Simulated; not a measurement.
## Hf2Si: an electron-density study

Space group I4/mcm; the calculation finds a residual pressure of about 2 GPa at this fixed cell. The cell comes from a database of computed structures, not from a measurement.

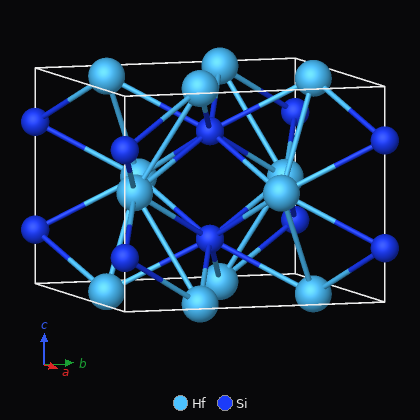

The conventional cell.

The calculation's input:

```
crystal:
  lattice:
    - [0.0, 0.0, 5.165646786]
    - [-3.275352224, 3.275352224, 2.582823393]
    - [-3.275352224, -3.275352224, 2.582823393]
  atoms:
    - { symbol: Hf, position: [0.65648638, 0.18702724, 0.5] }
    - { symbol: Hf, position: [0.84351362, 0.5, 0.81297276] }
    - { symbol: Hf, position: [0.34351362, 0.81297276, 0.5] }
    - { symbol: Hf, position: [0.15648638, 0.5, 0.18702724] }
    - { symbol: Si, position: [0.75, 0.0, 0.0] }
    - { symbol: Si, position: [0.25, 0.0, 0.0] }
basis:
  ecutwfc: 420
  fft_grid_basis: typed
kpoints:
  mp_grid: { grid: [8, 8, 8] }
hamiltonian:
  xc: pbe
scf:
  occupations: { method: gaussian, width: 0.05 }
output:
  forces: true
  stress: true
  eigenvalues: true
  bader: true
  write_density: true
  volumetric_format: npy
  elf: true
```

Launched as:

```sh
dft run input.yaml --threads 2 --pin off --max-ram 4096MiB --backend cpu --events-out ev --progress --plain --runs-dir out
```

The picture shows the conventional cell (a = 6.55 Å, b = 6.55 Å, c = 5.17 Å, α = 90.00°, β = 90.00°, γ = 90.00°).

Theory: DFT PBE, scalar-relativistic, plane waves, PAW.

Core electrons are frozen (PAW), so the maps are meaningful between the atoms, not at the nuclei.

## 1. Bonding charge

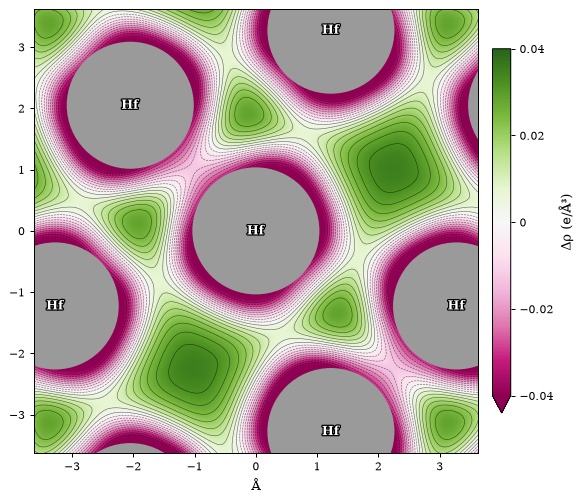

Bonding charge density, ρ(crystal) − Σ ρ(neutral atoms): a map on the (001) plane of the conventional cell, with grey discs over the atomic cores. Cores are masked to 1.0 Å (Hf) and 0.8 Å (Si).

Describe the bonding charge.

Si–Si (2.58 Å): Δρ is +0.04 e/Å³ at the midpoint (this contact isn't in the plane drawn). Hf–Si (2.79 Å): Δρ is +0.009 e/Å³ at the midpoint, so little or no bond charge builds up halfway (this contact isn't in the plane drawn). Hf–Hf (2.90 Å): Δρ is −0.012 e/Å³ at the midpoint. Over the whole cell, outside the masked cores, the largest gain, 0.07 e/Å³, lies 1.9 Å from a hafnium nucleus, and the largest loss lies at the edge of the masked core of Hf. The rearranged charge, half the integral of |Δρ|, is about 0.22 e an atom.

## 2. Moving an atom

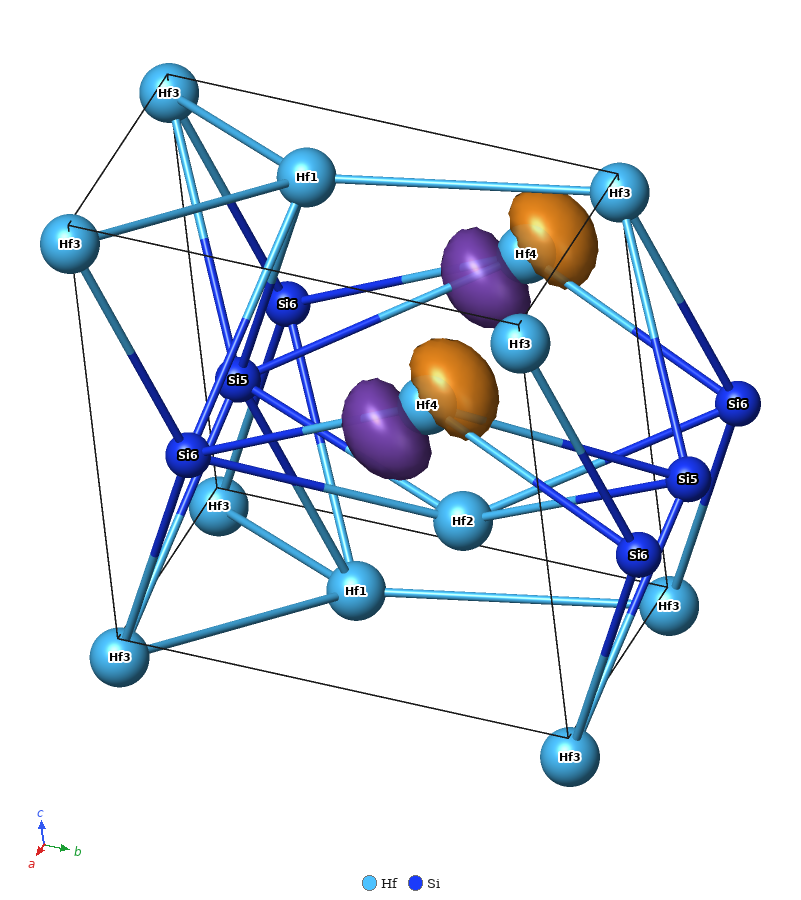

Hf2Si: one atom of the 6-atom cell (and its periodic copies) was moved a little. Density after less density before, orange at +3 and purple at −3 e/Å³, seen slightly off an axis; cell a = 5.17 Å, b = 5.30 Å, c = 5.30 Å, α = 76.28°, β = 60.86°, γ = 60.86°. The lobes lie largely inside the PAW sphere, where the density is a smoothed one.

Find the displaced atom and its direction.

Hf4 moved towards the orange lobe, up and to the right in the picture. In the run the shift was 0.15 Å roughly along [−1 1 1] in the axes of the cell drawn.

How much does the computed force on the atom change?

The force on it changes by 1.66 eV/Å along the move, against it: a stiffness of about 11 eV/Å² for this sublattice shift.

## 3. Change of volume

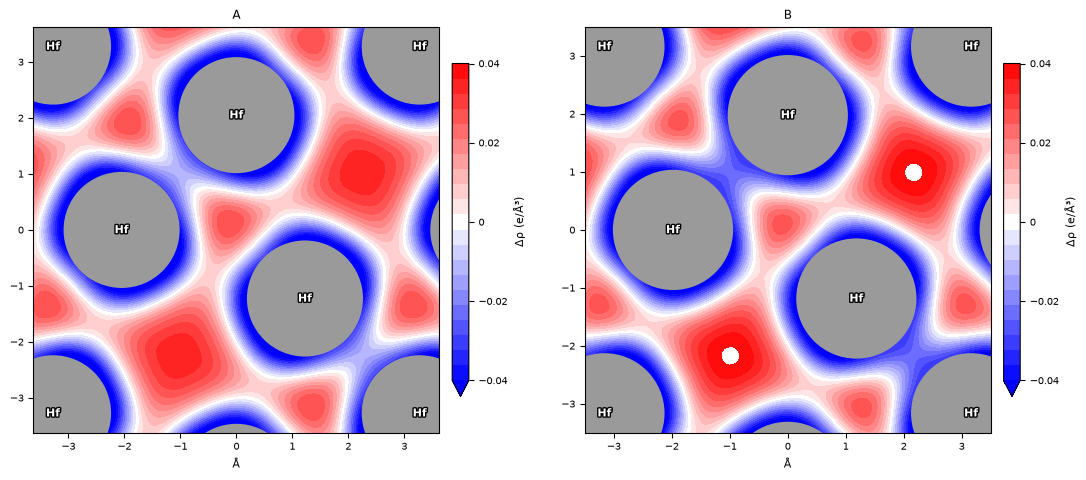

Hf2Si: deformation density on the (001) plane of the conventional cell at two volumes, with the same fractional coordinates and one colour scale. Grey discs cover the cores. Panel B has 90 % of the volume of panel A.

How do bonds, bonding charge and pressure respond to this change of volume?

The pressure is 2 GPa in A and 21 GPa in B. The rearranged charge is 0.22 e an atom in A and 0.20 e in B.

## 4. Putting it together

The two pressures give a mean stiffness −ΔP/Δln V of about 181 GPa over this range, with the atoms held at their fractional positions.

Cost: 3 timed runs behind this (inputs of 6 atoms) took 35 s to 2.4 min of wall time each, on 2 threads of Arm Neoverse V1. The hosts were shared with other jobs. The program was a development build.
